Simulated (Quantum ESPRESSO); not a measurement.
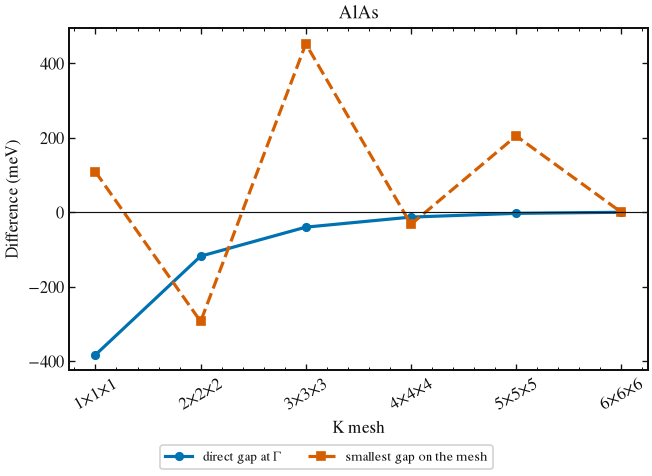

Gaps of AlAs, space group P1 (No. 1), 2 atoms in the cell, atoms moved at random, drawn with an rms of 0.02 Å (a = 4.00 Å, b = 4.00 Å, c = 4.00 Å, α = 60.00°, β = 60.00°, γ = 60.00°) as the k mesh is raised, all else fixed. The plot shows differences from the last run, and for the smallest gap from the finest mesh that holds both band edges. Method: LDA, PseudoDojo 0.4.1 SR LDA stringent, no spin polarisation, no spin-orbit coupling, 1361 eV cutoff, Gaussian smearing of 0.1 eV (Quantum ESPRESSO 7.5).

Question: How well are these gaps converged with the k mesh?

Answer: The direct gap at Γ starts −383 meV from the last run and still moves by 3 meV in the last step, from 5×5×5 to 6×6×6. The smallest gap needs the band edges (Γ and X) on the mesh. The meshes that have them give 0.984 eV (2×2×2), 1.245 eV (4×4×4) and 1.278 eV (6×6×6), the last being the best value; the others give 1.386 eV (1×1×1), 1.730 eV (3×3×3) and 1.483 eV (5×5×5).

```
k mesh  direct gap at Γ (eV)  smallest gap on the mesh (eV)
 1×1×1                 1.387                          1.386
 2×2×2                 1.652                          0.984
 3×3×3                 1.730                          1.730
 4×4×4                 1.757                          1.245
 5×5×5                 1.767                          1.483
 6×6×6                 1.770                          1.278
```

Spin-orbit coupling is left out, which matters for As. LDA, GGA and most meta-GGA functionals understate gaps.

Time and hardware: 6 timed runs behind this (LDA single point; inputs of 2 atoms) took 1.4 to 80 s of wall time each (median 20 s), on one thread of Intel Xeon 6975P-C (Granite Rapids). Launch command: `OMP_NUM_THREADS=1 pw.x -in pw.in > pw.out`. The hosts were shared with other jobs, which can slow a run.
